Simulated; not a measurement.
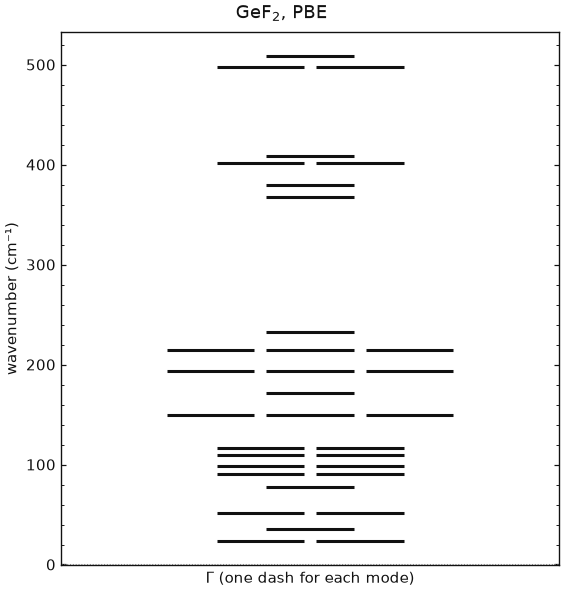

The picture above shows the zone-centre optical phonon frequencies (the three acoustic modes are left out) for GeF₂, space group P2_12_12_1 (No. 19).

Structure:
```
Ge F
1.0
     5.17887    0.00000    0.00000
     0.00000    5.20353    0.00000
     0.00000    0.00000    8.39696
Ge F
4 8
Direct
  0.21703 0.53418 0.12485
  0.28297 0.46582 0.62485
  0.71703 0.96582 0.87515
  0.78297 0.03418 0.37515
  0.97225 0.64110 0.97213
  0.52775 0.35890 0.47213
  0.47225 0.85890 0.02787
  0.02775 0.14110 0.52787
  0.10808 0.77592 0.27791
  0.39192 0.22408 0.77791
  0.60808 0.72408 0.72209
  0.89192 0.27592 0.22209
```

Computed with an electronic-structure code: harmonic phonon frequencies at the zone centre with atoms at rest in the given cell, without the long-range term of polar modes, the three translations left out, imaginary frequencies are negative; plane waves with PAW datasets, Γ-centred k mesh. Level: PBE, no spin polarisation.

wave cutoff 420 eV; k mesh 6×4×4; occupations fixed; pressure 0 GPa; phonon method linear response.

**Is the structure dynamically stable by these modes?**

No frequency is imaginary, so the structure is stable to these displacements (zone-boundary modes weren't tested here).

**Where does the highest mode lie?**

The highest mode lies at 508.3 cm⁻¹ (without the field of polar modes).

The PBE phonon run behind this took 20 min of wall time on one thread of Intel Xeon 6975P-C (Granite Rapids), with a peak memory of 2.2 GiB. Launch command: `dft run input.yaml --threads 1 --pin off --max-ram 2560MiB --backend cpu --events-out ev --progress --plain --runs-dir out`. The host was shared, so the time is rough. The program was a development build.
